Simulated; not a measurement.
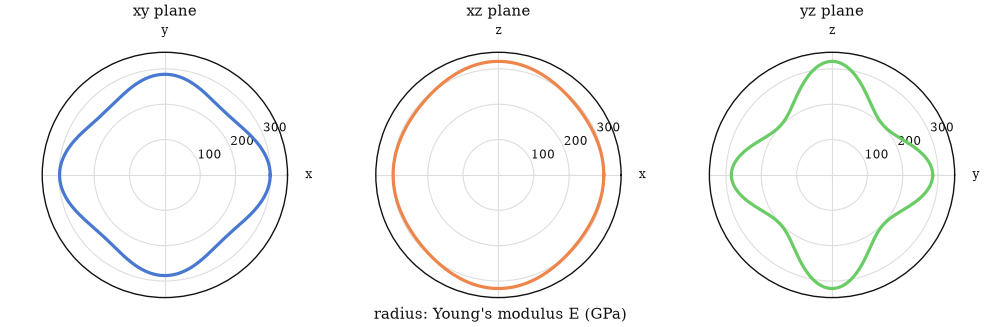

The picture above shows the Young's modulus as a function of direction in the xy, xz and yz planes for Al₂Ru, space group Fddd (No. 70).

Starting cell:
```xyz
6
Lattice="0.0000 4.0264 4.4178 2.3688 0.0000 4.4178 2.3688 4.0264 0.0000" Properties=species:S:1:pos:R:3 pbc="T T T"
Al    1.1844    0.6366    2.2089
Al    1.1844    3.3897    2.2089
Al    2.3688    1.3766    4.4178
Al    2.3688    6.6761    4.4178
Ru    3.5532    6.0395    6.6266
Ru    2.3688    4.0264    4.4178
```

Calculation: elastic stress-strain coefficients at zero temperature from small strains of the given cell, Voigt order xx yy zz yz xz xy, Cartesian axes of the cell vectors; plane waves with PAW datasets, Γ-centred k mesh. Level: PBE, no spin polarisation.

wave cutoff 420 eV; k mesh 10×10×10; occupations Gaussian; smearing width 0.01 eV; ions relaxed; strain amplitude 0.002.

This calculation gives: bulk modulus 168.0 GPa, shear modulus 103.6 GPa, least Young's modulus over all directions 201.9 GPa and largest 321.2 GPa.

Now the level changes from PBE to LDA, and the cell is that level's own (13.39 against 14.04 Å³/atom). How do these quantities change?

The bulk modulus rises from 168.0 to 188.6 GPa (+12 %), the shear modulus rises from 103.6 to 114.5 GPa (+11 %), the least Young's modulus over all directions rises from 201.9 to 221.5 GPa (+10 %) and the largest rises from 321.2 to 356.5 GPa (+11 %).

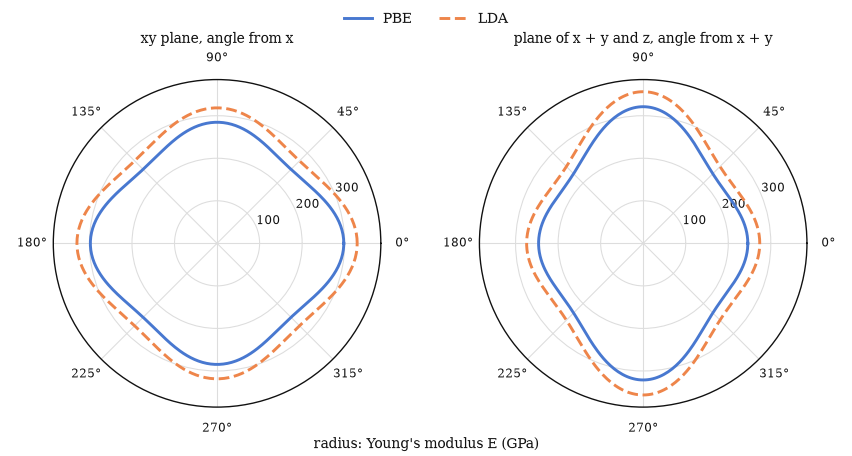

The two results together.

For both, limits of the calculation: a crossing between the sampled k points may be missed.

Wall time of the runs with 6 atoms in the input: LDA elastic-constant run, 7 min; PBE elastic-constant run, 7.7 min. They ran on 2 threads of Intel Xeon 6975P-C (Granite Rapids). Launch command: `dft run input.yaml --threads 2 --pin off --max-ram 7168MiB --backend cpu --events-out ev --progress --plain --runs-dir out`. This isn't a like-for-like benchmark. The hosts were shared, so the times are rough. The program was a development build.
